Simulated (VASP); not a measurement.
# ZrB₂: 7 runs along one coordinate

System: ZrB₂ (3 atoms in the cell).
Method: Kohn-Sham DFT of a periodic cell, PBE, VASP PAW PBE potentials, recommended, no spin polarisation (VASP 6.6.1).

The 7 runs differ only in the geometry, by an even scaling of the cell at fixed fractional positions. The structure derives from an entry of the Crystallography Open Database.

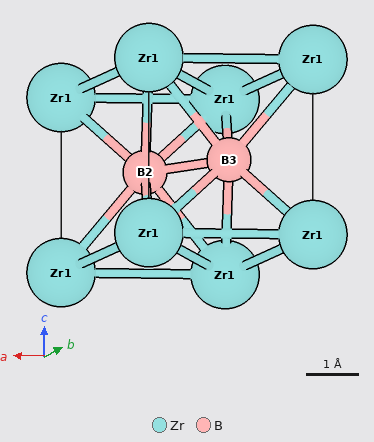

Figure 1. The structure of run 4 (ball-and-stick view of the cell of the calculation, seen at an oblique angle; atoms are numbered from 1 in the order of the input).

### INCAR of run 4
```
SYSTEM = ZrB2
ALGO = Normal
EDIFF = 1E-7
ENCUT = 520
GGA = PE
ISIF = 2
ISMEAR = -1
LASPH = .True.
LCHARG = .True.
LELF = .True.
LREAL = .False.
LVHAR = .True.
LWAVE = .False.
NBANDS = 16
NELM = 80
PREC = Accurate
SIGMA = 0.05
```

### KPOINTS of run 4
```
k-points
0
Gamma
  10 10 8
  0 0 0
```

### POSCAR of run 4
```
ZrB2
1.0
    3.1700000000      0.0000000000      0.0000000000
   -1.5850000000      2.7453005300      0.0000000000
    0.0000000000      0.0000000000      3.5330000000
Zr B
1 2
Direct
    0.0000000000      0.0000000000      0.0000000000
    0.6666666667      0.3333333333      0.5000000000
    0.3333333333      0.6666666667      0.5000000000
```

Command:
```bash
cat potpaw_PBE.64/Zr_sv/POTCAR potpaw_PBE.64/B/POTCAR > POTCAR
mpirun -np 1 vasp_std > vasp.out
```

Run 5 has the same physical settings and fractional positions; its lattice vectors (Å) are:
```
   3.190994    0.000000    0.000000
  -1.595497    2.763482    0.000000
   0.000000    0.000000    3.556398
```

### Results, with one run withheld

| run | volume per atom (Å³) | free energy per atom, from the lowest run given (meV) | pressure (GPa) |
| --- | --- | --- | --- |
| 1 | 9.634 | 34.95 | 17.88 |
| 2 | 9.839 | 15.97 | 11.67 |
| 3 | 10.044 | 4.54 | 6.04 |
| 4 | 10.249 | 0.00 | 0.94 |
| 5 | 10.454 | ? | ? |
| 6 | 10.659 | 8.99 | −7.88 |
| 7 | 10.864 | 21.42 | −11.70 |

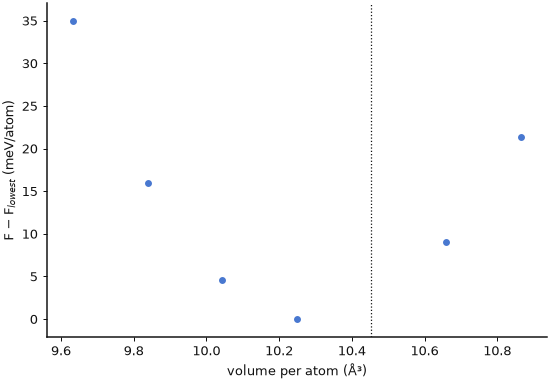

Figure 2. Free energy per atom of the runs given; the dotted line marks run 5.

Estimate the energy of run 5 from the others.

A cubic polynomial in V^(−2/3) (the Birch–Murnaghan form), fitted to the 6 runs given, misses them by at most 0.01 meV per atom. With x = V^(−2/3) − 0.21262 Å⁻², it reads F = 0.49944 + 998.53 x + 3.8624e+05 x² − 77901 x³ (meV per atom). At run 5 it gives 1.67 meV per atom, and the run itself gives 1.67. The slope of the fit gives a pressure −dF/dV of −3.58 GPa there, and the run prints −3.69 GPa. The two needn't agree exactly: the fit is approximate, and the printed stress carries an error of its own. The fit has its minimum at 10.294 Å³ per atom, where V d²F/dV² gives 239 GPa. Cell shape and fractional positions are held, so this is the stiffness under even scaling; the relaxed bulk modulus wasn't computed.

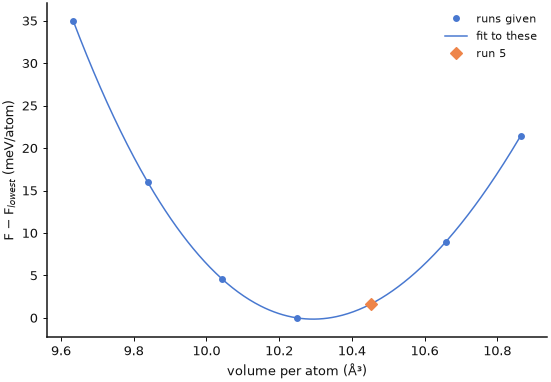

Figure 3. The fit and the withheld run.

### OSZICAR and lines of OUTCAR (run 5)
```
N       E                     dE             d eps       ncg     rms          rms(c)
DAV:   1     0.102112776793E+03    0.10211E+03   -0.96753E+03  2248   0.112E+03
DAV:   2    -0.234365113021E+02   -0.12555E+03   -0.12053E+03  2976   0.288E+02
DAV:   3    -0.275643573602E+02   -0.41278E+01   -0.41112E+01  3440   0.448E+01
DAV:   4    -0.276195175808E+02   -0.55160E-01   -0.55154E-01  2760   0.493E+00
DAV:   5    -0.276206880511E+02   -0.11705E-02   -0.11705E-02  3328   0.471E-01    0.206E+01
DAV:   6    -0.250131931650E+02    0.26075E+01   -0.58877E+00  2888   0.159E+01    0.822E+00
DAV:   7    -0.249721087690E+02    0.41084E-01   -0.60052E-01  3072   0.482E+00    0.304E+00
DAV:   8    -0.249750546056E+02   -0.29458E-02   -0.92740E-02  2648   0.242E+00    0.389E-01
DAV:   9    -0.249711071194E+02    0.39475E-02   -0.19828E-02  2816   0.102E+00    0.210E-01
DAV:  10    -0.249708177074E+02    0.28941E-03   -0.16212E-03  2592   0.364E-01    0.344E-02
DAV:  11    -0.249708279634E+02   -0.10256E-04   -0.58867E-05  2968   0.731E-02    0.109E-02
DAV:  12    -0.249708257407E+02    0.22227E-05   -0.27916E-06  2824   0.133E-02    0.551E-03
DAV:  13    -0.249708257598E+02   -0.19157E-07   -0.27754E-07  2568   0.501E-03
   1 F= -.24970826E+02 E0= -.24969381E+02  d E =-.289045E-02
[... from OUTCAR:]
  free energy    TOTEN  =       -24.97082576 eV
  energy without entropy =      -24.96793531  energy(sigma->0) =      -24.96938053
 E-fermi :  10.2244     XC(G=0): -12.3508     alpha+bet :-18.9105
  free  energy   TOTEN  =       -24.9708257598 eV
  energy  without entropy=      -24.9679353065  energy(sigma->0) =      -24.96938053
```

Wall time of the runs with 3 atoms in the input: PBE single point, 15 s; PBE equation of state (6 runs), 18 to 22 s each. They ran on one MPI rank of Intel Xeon Platinum 8488C (Sapphire Rapids). The times give a sense of scale, and aren't a controlled comparison. The hosts were shared with other jobs, which can slow a run.
